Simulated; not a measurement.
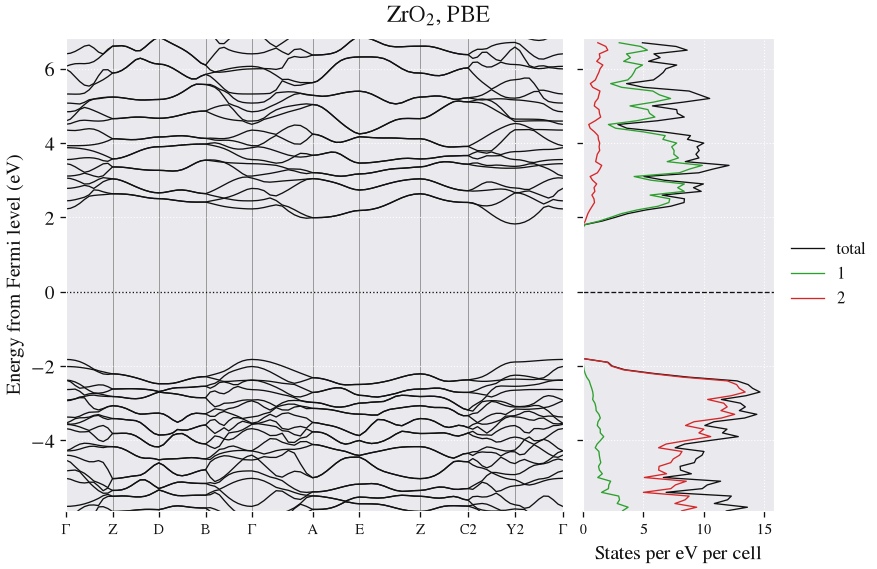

Band structure and density of states. Energies are counted from the Fermi level. The path runs straight from each named point to the next. The partial curves are projected on Löwdin-orthogonalised atomic shells.

The material is ZrO$_{2}$, space group P2_1/c, 12 atoms in the cell.

DFT PBE, scalar-relativistic, plane waves, PAW, no spin polarisation, 6×6×6 k mesh, 420 eV cutoff, Gaussian smearing of 0.02 eV.

Question: The numbered curves are projections. Which is which? The candidates: O 2p, Zr 4d.

Answer: 1 is Zr 4d; 2 is O 2p.

Question: Is there a gap? Give its size, its kind and where the band edges lie.

Answer: The material is gapped. The gap along this path is 3.65 eV and indirect, from the valence-band top at Γ to the conduction-band bottom at Y2; the smallest direct gap is 3.71 eV, at Y2.

A run of the PBE single point behind this (12 atoms in its input) needed 3.4 min of wall time on 2 threads of AMD EPYC 7571, with a peak memory of 1.5 GiB. The host was shared with other jobs. The program was a development build.
